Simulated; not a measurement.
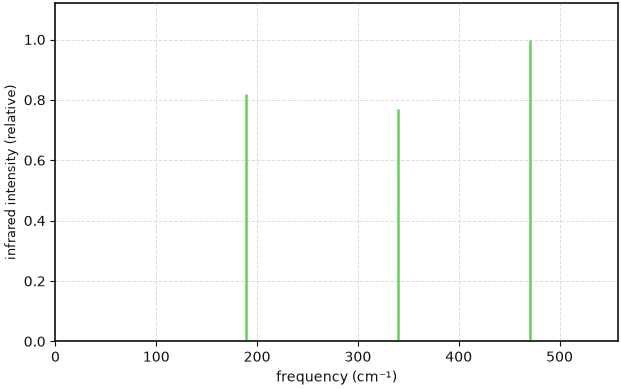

Infrared spectrum of the zone-centre phonons for HfO₂, space group P4_2/nmc (No. 137). The spectrum is scaled to its strongest line. These are zero-field (TO) frequencies; inactive modes don't show.

The strongest infrared line is at 471.0 cm⁻¹, followed by 188.8 (82 % of it) and 340.0 (77 % of it).

Method: infrared-active and silent optical phonons at the zone centre of an insulator with atoms at rest in the given cell, intensity summed over the level, zero macroscopic field, imaginary frequencies are negative; PAW. Level: PBEsol, no spin polarisation.

wave cutoff 420 eV; k mesh 6×6×6; occupations fixed; pressure 18 GPa.

Starting cell:
```
CELL_PARAMETERS angstrom
3.49560 0.00000 0.00000
0.00000 3.49560 0.00000
0.00000 0.00000 4.99198
ATOMIC_POSITIONS crystal
Hf 0.50000 0.50000 0.50000
Hf 0.00000 0.00000 0.00000
O 0.00000 0.50000 0.71661
O 0.50000 0.00000 0.78339
O 0.50000 0.00000 0.28339
O 0.00000 0.50000 0.21661
```

Timing: the PBEsol phonon run behind this needed 3.1 min of wall time on one thread of Intel Xeon 6975P-C (Granite Rapids), with a peak memory of 1.5 GiB. The host was shared, so the time is rough. The program was a development build.
